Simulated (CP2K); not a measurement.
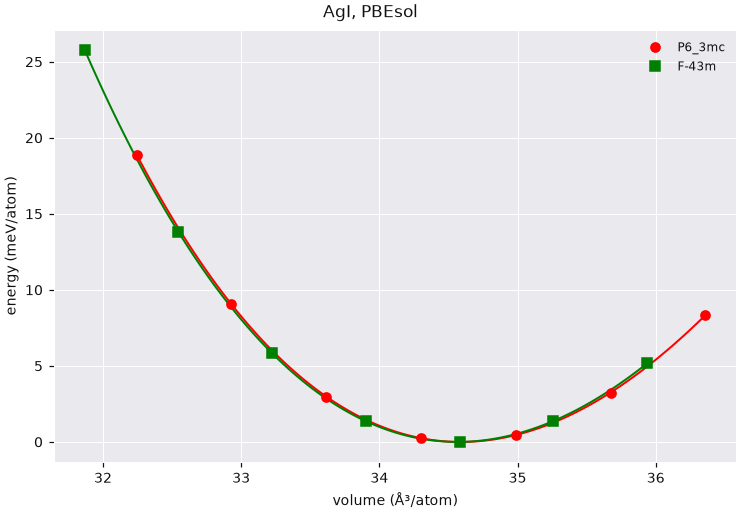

The picture above shows the energy against volume, with one curve for each structure, for AgI. Each energy curve has its own zero, so the curves don't rank the structures.

Calculation (CP2K 2026.2): DFT in Gaussian orbitals with a plane-wave density, no spin polarisation; energies at scaled volumes of the given cell, shape and fractions fixed, counted from the fit's minimum, third-order Birch-Murnaghan fit. Level: PBEsol.

occupations Fermi–Dirac; smearing width 0.05 eV; potentials GTH PBE with UZH TZVP basis; density cutoff 6123 eV.

Settings that differ: P6_3mc: k mesh 7×7×4; F-43m: k mesh 7×7×7.

Caveats: shape and atomic fractions are frozen while scaling, which makes layered, chain and framework solids too stiff.

Cost: of two timed runs behind this (PBEsol equation of state; inputs of 2 to 4 atoms), the shorter needed 2.4 min of wall time and the longer 3.3 min, on 1 to 4 threads of Arm Neoverse V1. The hosts were shared with other jobs.
